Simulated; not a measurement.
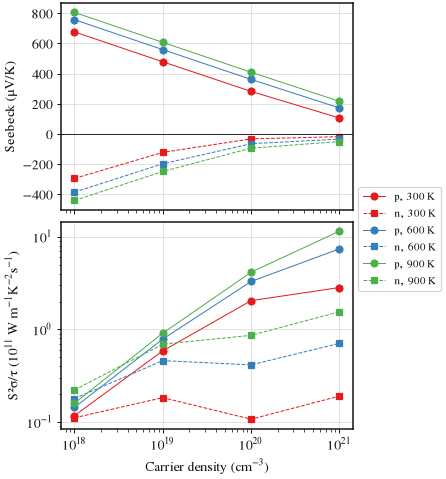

Seebeck coefficient and power factor over the relaxation time against doping (rigid bands, constant relaxation time).

Structure: AlGa3N4, space group P-43m (No. 215), 8 atoms in the cell; a = 4.47 Å, b = 4.47 Å, c = 4.47 Å, α = 90.00°, β = 90.00°, γ = 90.00°.

DFT PBEsol, scalar-relativistic, plane waves, PAW, no spin polarisation, 6×6×6 k mesh, Gaussian smearing of 0.02 eV.

### What are the Seebeck coefficients at 300 K and 10¹⁹ cm⁻³, and what do they say about the bands?

At 300 K and 10¹⁹ cm⁻³ the Seebeck coefficient is 478 μV/K for holes and −122 μV/K for electrons; the larger size for holes shows the larger density-of-states mass of the valence band.

### How does the Seebeck coefficient move with doping and temperature?

At 300 K it goes from 677 to 106 μV/K for holes and from −295 to −18 μV/K for electrons between 10¹⁸ cm⁻³ and 10²¹ cm⁻³, so its size falls as carriers are added. At 10¹⁹ cm⁻³ the hole value goes from 478 to 607 μV/K on heating to 900 K.

### Which case has the largest power factor over τ?

The largest power factor over τ is for p type at 10²¹ cm⁻³ and 900 K, about 11 × 10¹¹ W m⁻¹ K⁻² s⁻¹.

The bands are interpolated from a finite k mesh, so the values are approximate.

Timing: the run behind this (8 atoms in its input, 2 SCF iterations) needed 76 s of wall time on 2 threads of Intel Xeon 6975P-C (Granite Rapids), with a peak memory of 0.93 GiB. The command was `dft run input.yaml --threads 2 --pin off --max-ram 6144MiB --backend cpu --events-out ev --progress --plain --runs-dir out`. The host was shared, so the time is rough. The program was a development build.
